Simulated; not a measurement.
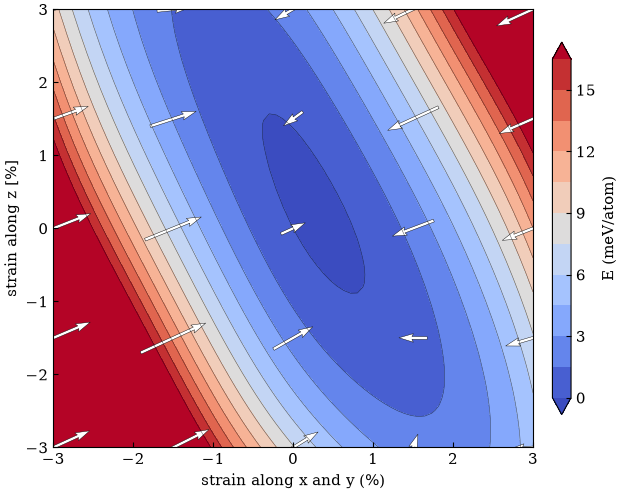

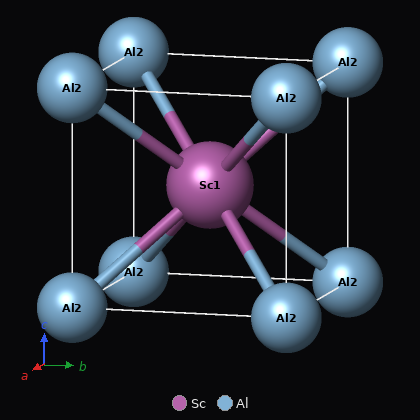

Energy landscape of ScAl (Pm-3m, No. 221; 2 atoms in the cell). 
- The cell is strained homogeneously, by one strain along x and y and another along z, with fractional coordinates fixed (x, y and z along the cube axes).
- Coordinates scanned: (1) strain along x and y; (2) strain along z.
- The grid has 5 × 5 points.
- Points are written as (first, second).
- All energies are given in meV/atom relative to the lowest grid point.
- The reference cell is the one listed in the database, not relaxed at this level.
- Computed with DFT PBE, scalar-relativistic, plane waves, PAW. Settings: cutoff 420 eV, k-mesh 14×14×14, gaussian smearing 0.15 eV, no spin polarisation.

The picture shows filled contours, arrows along the force (downhill), their lengths compressed, one colour for all values above the top of the scale. Between grid points the surface is interpolated. The second picture is the structure at the lowest point

Q: Describe this landscape.

A: The lowest grid point is at (0.0 %, 0.0 %). It is the only kind of minimum in the scanned range. The highest grid point, (−3.0 %, −3.0 %), lies 47.9 meV/atom above the lowest.

The values on the grid:

```
strain along z ↓, strain along x and y →  −3.0  −1.5  0.0   1.5   3.0
                                     3.0   9.7   1.4  2.4  11.5  27.9
                                     1.5  15.2   2.9  0.1   5.7  18.9
                                     0.0  23.3   6.7  0.0   2.0  12.0
                                    −1.5  34.1  13.2  2.4   0.8   7.4
                                    −3.0  47.9  22.5  7.6   2.2   5.4
```
